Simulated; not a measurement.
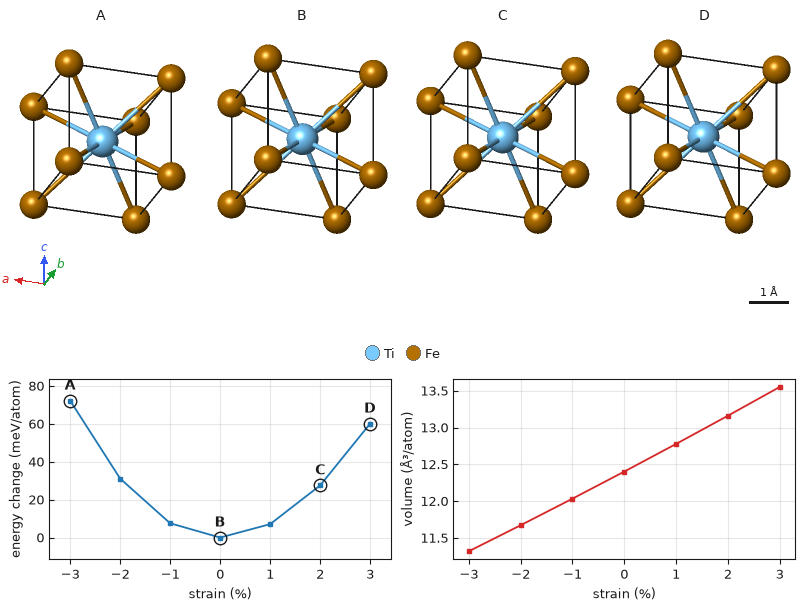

Members of a series of calculations on solid TiFe (set up in Pm-3m), marked on the first curve. A ball-and-stick model of the cell of the calculation, seen from a free direction.

Level of theory: DFT PBEsol, scalar-relativistic, plane waves, PAW. (plane-wave cutoff 420 eV; k-point mesh 18 × 18 × 18; occupations gaussian; smearing width 0.1 eV; no spin polarisation)

**Which kind of strain is it, and how does the structure respond?**

Equal strain along all axes, cell held, atoms relaxed. A (strain −3.0 %): energy change 72.2 meV/atom, volume 11.32 Å³ per atom. B (strain 0.0 %): energy change 0.0 meV/atom, volume 12.40 Å³ per atom. C (strain 2.0 %): energy change 27.5 meV/atom, volume 13.16 Å³ per atom. D (strain 3.0 %): energy change 60.1 meV/atom, volume 13.55 Å³ per atom. The rest compares A with D. The volume changes by +19.7 %, with a = b = c 2.829 → 3.004 Å (+6.2 %). Among the bonded contacts that change: Fe–Ti 2.450 → 2.601 Å.

Limits of the set-up: an element that often carries a moment was run without spin polarisation.

Timing: 7 of the runs behind this (PBEsol single point; inputs of 2 atoms) took 4.9 to 6.9 s of wall time each (median 5 s), on one thread of Arm Neoverse V1. Launch command: `dft run input.yaml --threads 1 --pin off --max-ram 2560MiB --backend cpu --events-out ev --progress --plain --runs-dir out`. The hosts were shared with other jobs. The program was a development build.
